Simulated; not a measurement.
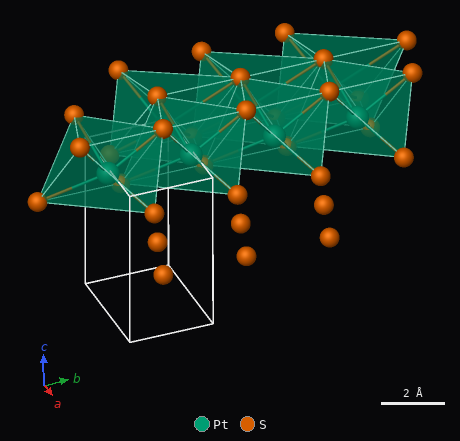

Starting structure of solid PtS2 (built on the database structure type). A polyhedral model of the cell of the calculation, repeated 1 × 3 × 1 with one cell outlined, seen slightly off an axis.

Case: shaken.

The calculation used DFT, PBEsol, plane waves, PAW.

Input
```yaml
crystal:
  lattice:
    - [7.108461275, 0.0508142184, -0.0371228144]
    - [-1.7551121168, 3.0565428907, -0.0049819656]
    - [-0.0248359882, -0.0220364038, 4.8315177003]
  atoms:
    - { symbol: Pt, position: [0.0117707759, -0.0562633617, -0.0425133871] }
    - { symbol: S, position: [0.3143435712, 0.2594311259, 0.7812107739] }
    - { symbol: S, position: [0.1759481191, 0.7754379395, 0.255684912] }
    - { symbol: Pt, position: [0.5191915163, -0.0027059714, -0.0346634482] }
    - { symbol: S, position: [0.8529784432, 0.3759548648, 0.7764395294] }
    - { symbol: S, position: [0.6526147735, 0.5885062263, 0.2478638154] }
kpoints:
  mp_grid: { grid: [6, 6, 4] }
hamiltonian:
  xc: pbesol
scf:
  occupations: { method: fermi_dirac, width: 0.05 }
relax:
  f_tol: 0.01
  cell: {}
  max_steps: 120
```

Run as
```bash
dft run input.yaml --threads 2 --pin off --max-ram 2211MiB --backend cpu --events-out ev --progress --plain --runs-dir out
```

Q: What does the optimiser find from here?

A: S3 moves most relative to the cell: 0.41 Å roughly along −b. Largest moves by element: S 0.41 Å, Pt 0.27 Å. The drawn cell changes as follows: a 7.109 → 7.141 Å (+0.5 %), b 3.525 → 3.570 Å (+1.3 %), c 4.832 → 4.791 Å (−0.8 %), α 90.2° → 90.0°, β 90.6° → 89.9°, γ 119.5° → 120.0°; the volume changes by +0.4 %. Near-neighbour distances that change, for instance: Pt1–S3 2.934 → 2.384 Å, Pt1–S5 1.947 → 2.384 Å, S2–S3 2.748 → 3.159 Å, Pt1–S2 2.069 → 2.384 Å. Among the angles between lasting bonds that change: S3–Pt1–S5 154.3° → 180.0°, S2–Pt4–S6 163.2° → 180.0°, S2–Pt4–S6 163.8° → 180.0°. The space group (tolerance 0.01 Å) goes from P1 (No. 1) to P-3m1 (No. 164). After 6 accepted moves (7 points after the start) the energy has fallen by 742 meV per atom. The largest force component goes from 8.3 to 0.0012 eV/Å. The pressure goes from 23.06 to −0.01 GPa. The SCF was repeated once at an unchanged geometry on a basis and grid sized afresh for the cell, which shifted the energy by less than 0.05 meV per atom at most.

After the run, drawn alike:

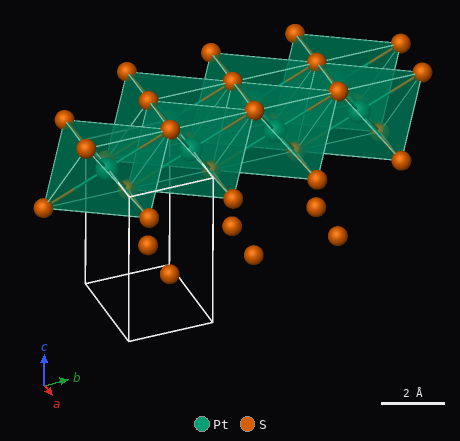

Time and hardware: the PBEsol relaxation behind this (6 atoms in its input) took 2.7 min of wall time on 2 threads of Intel Xeon at 2.5 GHz (Skylake/Cascade Lake), with a peak memory of 0.52 GiB. The host was shared with other jobs. The program was a development build.
